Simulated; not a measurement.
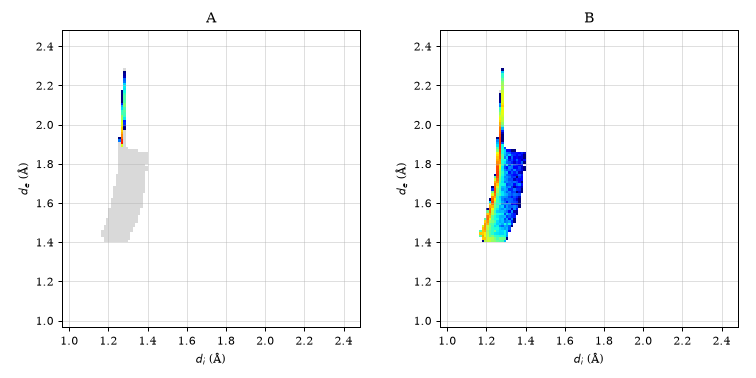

Fingerprint plots of the Hirshfeld surface computed for one O$_{2}$ unit (covalently bonded non-metal atoms) in SrO2 (I4/mmm, No. 139), each panel colouring one kind of contact over the whole plot in grey. The kinds are O···O, O···Sr, in shuffled order.

The surface is where the fragment's share of the procrystal density (the sum of the densities of spherically averaged neutral Hartree-Fock atoms) equals one half. d_i and d_e are the distances from the surface to the nearest nucleus inside and outside. From Rb on the atoms have core potentials, so only their outer electrons count.

Source of the atomic positions: a calculation's input that goes back to an entry of the Crystallography Open Database (an earlier step may have relaxed or displaced it).

```
Sr O
1.0
     3.55000    0.00000    0.00000
     0.00000    3.55000    0.00000
     0.00000    0.00000    6.55000
Sr O
2 4
Direct
  0.00000 0.00000 0.00000
  0.50000 0.50000 0.50000
  0.50000 0.50000 0.89700
  0.00000 0.00000 0.60300
  0.00000 0.00000 0.39700
  0.50000 0.50000 0.10300
```

Which panel shows which contact, and what share of the surface does each take?

A: O···O, 10 % of the area, smallest d_i + d_e about 3.2 Å. B: O···Sr, 90 % of the area, smallest d_i + d_e about 2.6 Å.

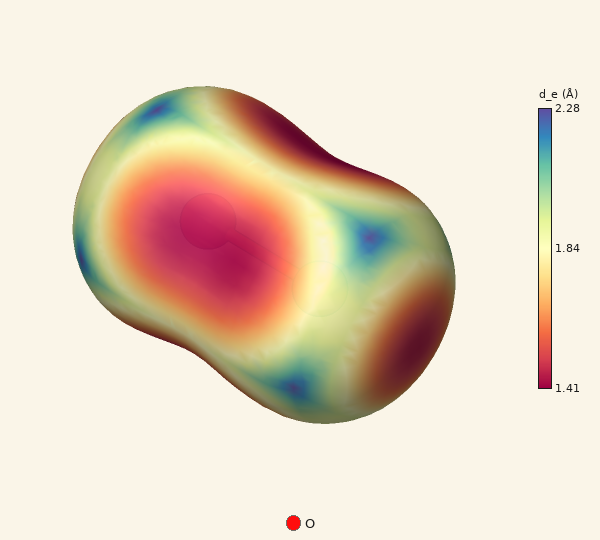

Hirshfeld surface computed for one O$_{2}$ unit (covalently bonded non-metal atoms) in SrO$_{2}$ (I4/mmm, No. 139), coloured by d_e.

Run time: the PBE single point behind this (18 atoms in its input) took 2.2 s on 4 threads of Arm Neoverse V2. Launch command: `dft run input.yaml --threads 4 --pin off --max-ram 5120MiB --backend cpu --events-out ev --progress --plain --runs-dir out`. The host was shared with other jobs. The program was a development build.
